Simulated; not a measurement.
# Calculations on SnSe

**1. Relaxation**

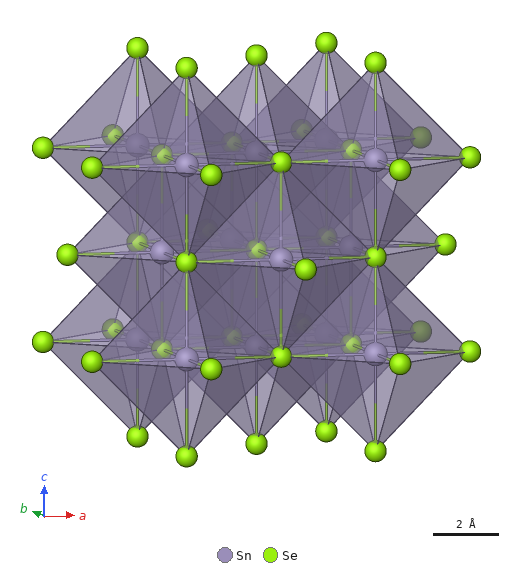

Starting structure of solid SnSe (set up in Fm-3m). A polyhedral model of the conventional cell (4 times the calculation's cell), seen slightly off an axis. Lengths and directions refer to the drawn axes.

Method: DFT PBE, scalar-relativistic, plane waves, PAW.

The input:
```yaml
crystal:
  lattice:
    - [0.0, 3.01, 3.01]
    - [3.01, 0.0, 3.01]
    - [3.01, 3.01, 0.0]
  atoms:
    - { symbol: Sn, position: [0.0, 0.0, 0.0] }
    - { symbol: Se, position: [0.5, 0.5, 0.5] }
basis:
  ecutwfc: 420
kpoints:
  mp_grid: { grid: [10, 10, 10] }
hamiltonian:
  xc: pbe
scf:
  occupations: { method: gaussian, width: 0.02 }
output:
  forces: true
  stress: true
  eigenvalues: true
relax:
  adjacent_minimum: "off"
  f_tol: 0.005
  max_steps: 80
  cell: { stress_tol: 0.05 }
```

Launched with:
```bash
dft run input.yaml --threads 1 --pin off --max-ram 2560MiB --backend cpu --events-out ev --progress --plain --runs-dir out
```

Where does the relaxation end?

Answer. No atom moves by more than 0.005 Å relative to the cell. The drawn cell changes as follows: a = b = c 6.020 → 6.062 Å (+0.7 %); the volume changes by +2.1 %. Among the contacts that change: Sn1–Se2 3.010 → 3.031 Å. The space group stays Fm-3m (No. 225). Over 2 accepted moves (3 points after the start) the energy falls by 3.6 meV per cell of the calculation. All forces vanish by symmetry, so only the cell relaxes. The pressure goes from 1.03 to −0.01 GPa. The SCF was repeated once at an unchanged geometry on a basis and grid sized afresh for the cell, which shifted the energy by 0.2 meV per cell of the calculation at most.

**2. Relaxation**

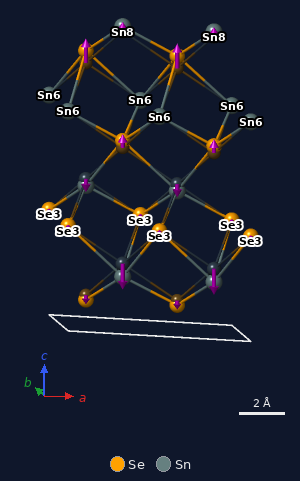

A relaxation of a slab of composition SnSe (cut from the Fm-3m phase). The starting structure is drawn faded, the final one solid; purple arrows show the displacements, 2 times their true length.

The picture is a ball-and-stick view of the 2 × 1 repeat of the cell, outlined in the plane, without the vacuum, seen slightly off an axis.

Case: (1 1 1) slab, atoms relaxed. The slab is the (1 1 1) face of SnSe.

Method: DFT PBE, scalar-relativistic, plane waves, PAW.

Input file:
```yaml
crystal:
  lattice:
    - [4.2862137869, 0.0, 0.0]
    - [-2.1431068935, 3.7119700255, 0.0]
    - [0.0, 0.0, 27.2488761576]
  atoms:
    - { symbol: Se, position: [0.3333333333, 0.6666666667, 0.2752407093] }
    - { symbol: Sn, position: [0.6666666667, 0.3333333333, 0.3394576495] }
    - { symbol: Se, position: [0.0, 0.0, 0.4036745897] }
    - { symbol: Sn, position: [0.3333333333, 0.6666666667, 0.4678915299] }
    - { symbol: Se, position: [0.6666666667, 0.3333333333, 0.5321084701] }
    - { symbol: Sn, position: [0.0, 0.0, 0.5963254103] }
    - { symbol: Se, position: [0.3333333333, 0.6666666667, 0.6605423505] }
    - { symbol: Sn, position: [0.6666666667, 0.3333333333, 0.7247592907] }
basis:
  ecutwfc: 420
kpoints:
  mp_grid: { grid: [9, 9, 1] }
hamiltonian:
  xc: pbe
scf:
  occupations: { method: gaussian, width: 0.05 }
output:
  forces: true
  eigenvalues: true
  write_density: true
  write_potential: true
  elf: true
  volumetric_format: npy
relax:
  adjacent_minimum: "off"
  f_tol: 0.02
  max_steps: 60
efield:
  axis: 3
  dipole_correction: true
  ramp_width: 0.04
```

Run as
```bash
dft run input.yaml --threads 1 --pin off --max-ram 2560MiB --backend cpu --events-out ev --progress --plain --runs-dir out
```

### What did the optimiser do to the structure, and how much energy did it gain?

Sn2 moves most relative to the layer's centre: 0.59 Å along the normal (−c). Largest moves by element: Sn 0.59 Å, Se 0.55 Å. The cell doesn't change. Some distances before and after: Sn2–Se3 3.031 → 3.437 Å, Sn4–Se5 3.031 → 3.413 Å, Sn6–Se7 3.031 → 3.402 Å, Se1–Sn2 3.031 → 2.825 Å. Bond angles that change, for instance: Se1–Sn2–Se1 90.0° → 98.7°, Sn2–Se1–Sn2 90.0° → 98.7°, Sn4–Se3–Sn4 90.0° → 97.7°. The energy falls by 0.933 eV per cell of the calculation in 6 geometry steps. The largest force component goes from 2 to 0.0079 eV/Å.

**3. A change**

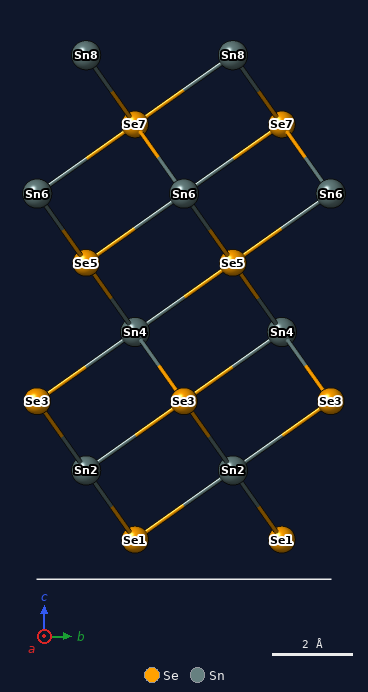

The starting point is a (1 1 1) slab of SnSe as cut from the relaxed bulk. A ball-and-stick model of the 1 × 2 repeat of the cell, outlined in the plane, without the vacuum, seen along the a axis.

Computed with an electronic-structure code, DFT PBE, scalar-relativistic, plane waves, PAW. (plane-wave cutoff 420 eV; occupations gaussian; no spin polarisation) The k-mesh is chosen for each cell (10×10×10, 9×9×1). Smearing widths differ between the runs.

The variant: The atoms of the slab are relaxed at the bulk's in-plane cell.

> What does the calculation give for the changed structure?

The surface energy (mean of the two faces) falls from 0.89 to 0.42 J/m². The top spacing, between the Sn and Se planes, goes from 1.75 to 1.41 Å (−19.7 %), the bottom one (Se to Sn) from 1.75 to 1.36 Å (−22.2 %). The cell doesn't change. The atom that moves furthest relative to the layer's centre is Sn2 (0.59 Å along the normal (−c)). Largest moves by element: Sn 0.59 Å, Se 0.55 Å. Among the bonded contacts that change: Se–Sn 3.031 → 2.825 to 3.437 Å.

Drawn alike, the variant:

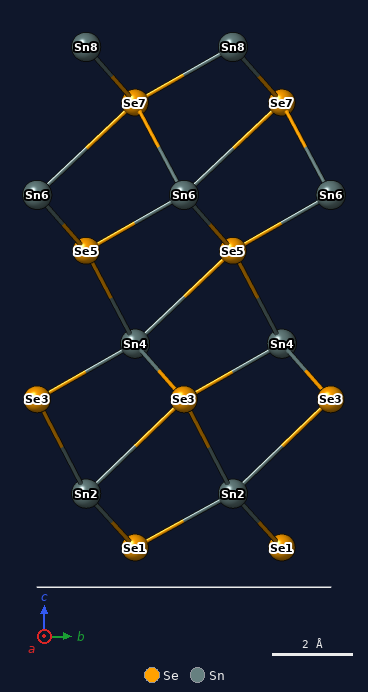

**4. Scan**

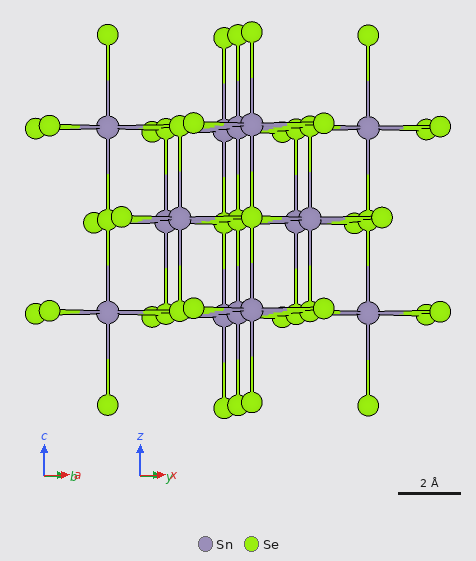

A scan of a crystal of SnSe (Fm-3m): Sn1 (one in each cell of 2 atoms) is moved over the plane of the Cartesian directions [1 1 0] and z, all else fixed. The picture shows the reference cell. Style: ball-and-stick. Shown: the conventional cell (4 times the calculation's cell), nearly along the normal of the scanned plane. Lengths and directions refer to the drawn axes.

Theory: DFT r2SCAN, scalar-relativistic, plane waves, PAW. (plane-wave cutoff 500 eV; k-point mesh 10 × 10 × 10; occupations gaussian; smearing width 0.05 eV; no spin polarisation). Energies (free energies at the smearing named) are counted from the cell as listed in its source, which wasn't relaxed.

```xyz
2
Lattice="0.0000 3.0100 3.0100 3.0100 0.0000 3.0100 3.0100 3.0100 0.0000" Properties=species:S:1:pos:R:3 pbc="T T T"
Sn    0.0000    0.0000    0.0000
Se    3.0100    3.0100    3.0100
```

Q: Predict the energy profile on a grid with rows −0.20, −0.10, 0.00, 0.10, 0.20 and columns −0.20, −0.10, 0.00, 0.10, 0.20 (displacement along [1 1 0] (Å); displacement along z (Å)).

A: Rows: displacement along [1 1 0] (Å); columns: displacement along z (Å); values in meV/cell.

|  | −0.20 | −0.10 | 0.00 | 0.10 | 0.20 |
| --- | --- | --- | --- | --- | --- |
| −0.20 | 3.33 | −2.22 | −2.72 | −2.22 | 3.33 |
| −0.10 | −1.43 | −2.79 | −1.74 | −2.79 | −1.43 |
| 0.00 | −2.00 | −1.71 | 0.00 | −1.71 | −2.00 |
| 0.10 | −1.43 | −2.79 | −1.74 | −2.79 | −1.43 |
| 0.20 | 3.33 | −2.22 | −2.72 | −2.22 | 3.33 |

In pairs of (displacement along [1 1 0] (Å); displacement along z (Å)): the lowest computed points lie at (−0.10, −0.10), (0.10, 0.10), (0.10, −0.10), (−0.10, 0.10) (−2.79 meV/cell), the highest at (−0.20, −0.20), (0.20, 0.20), (0.20, −0.20), (−0.20, 0.20) (3.33 meV/cell).

**5. Scan**

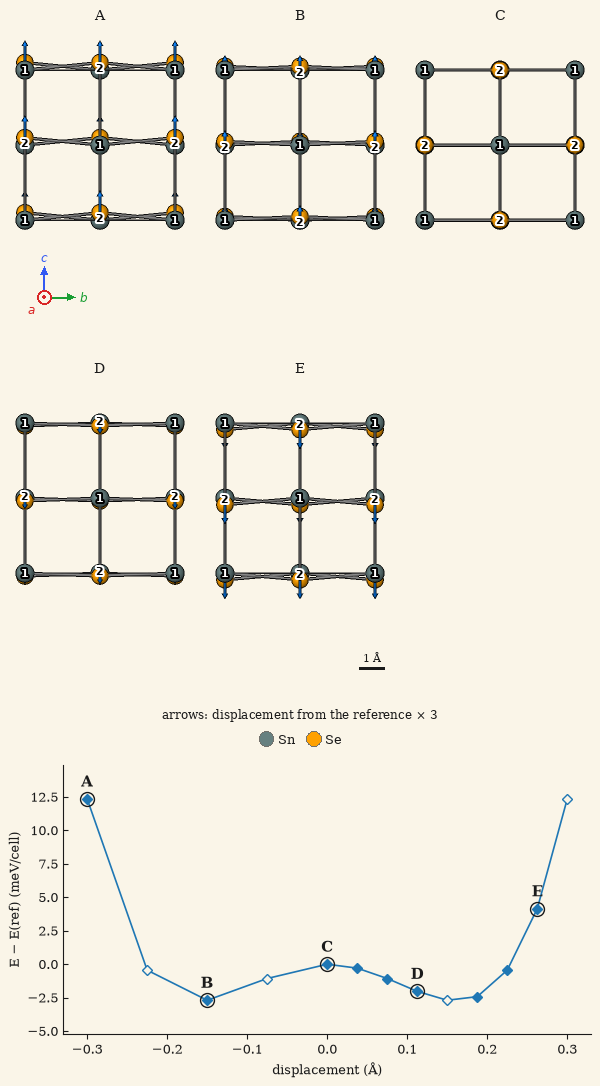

A scan of a crystal of SnSe (Fm-3m): the whole Se sublattice is shifted rigidly, towards the nearest copy of atom 1 (Sn) at 3.010 Å, all else fixed. The lettered frames are marked on the plot. Hollow markers are points alike by symmetry, not computed again. The picture is a ball-and-stick view of the conventional cell (4 times the calculation's cell), seen along the a axis. Blue arrows: displacements from the reference. Lengths and directions refer to the drawn axes.

The calculation used an electronic-structure code, DFT r2SCAN, scalar-relativistic, plane waves, PAW. Settings: plane-wave cutoff 500 eV; k-point mesh 10 × 10 × 10; occupations gaussian; smearing width 0.05 eV; no spin polarisation. Energies (free energies at the smearing named) are counted from the cell as listed in its source, which wasn't relaxed.

### What does the scan show?

Of the computed points the lowest is at the displacement −0.15 Å and 0.15 Å (by symmetry), −2.7 meV/cell. A local maximum lies at 0.00 Å (0.0 meV/cell). The curve is a double well: the distortion gains at least 2.7 meV/cell. At the highest point the shortest interatomic distance is 2.71 Å, against 3.01 Å in the reference. The distortion takes the space group from Fm-3m to I4mm.

The computed points:

```
displacement (Å)  E − E(ref) (meV/cell)
         −0.3000                   12.3
         −0.2250                   −0.4
         −0.1500                   −2.7
         −0.0750                   −1.1
          0.0000                    0.0
          0.0375                   −0.3
          0.0750                   −1.1
          0.1125                   −2.0
          0.1500                   −2.7
          0.1875                   −2.4
          0.2250                   −0.4
          0.2625                    4.1
          0.3000                   12.3
```

Points that are alike by symmetry were computed once.

Wall times, where recorded: PBE cell relaxation (2 atoms), 12 s; r2SCAN single point (17 runs, 2 atoms), 12 to 74 s each; PBE single point (2 runs, 2 to 8 atoms), 6.1 to 82 s each; PBE relaxation (8 atoms), 8.2 min. They ran on one thread of various AMD EPYC, Arm Neoverse and Intel Xeon processors. This isn't a like-for-like benchmark. The hosts were shared, and the program was a development build.
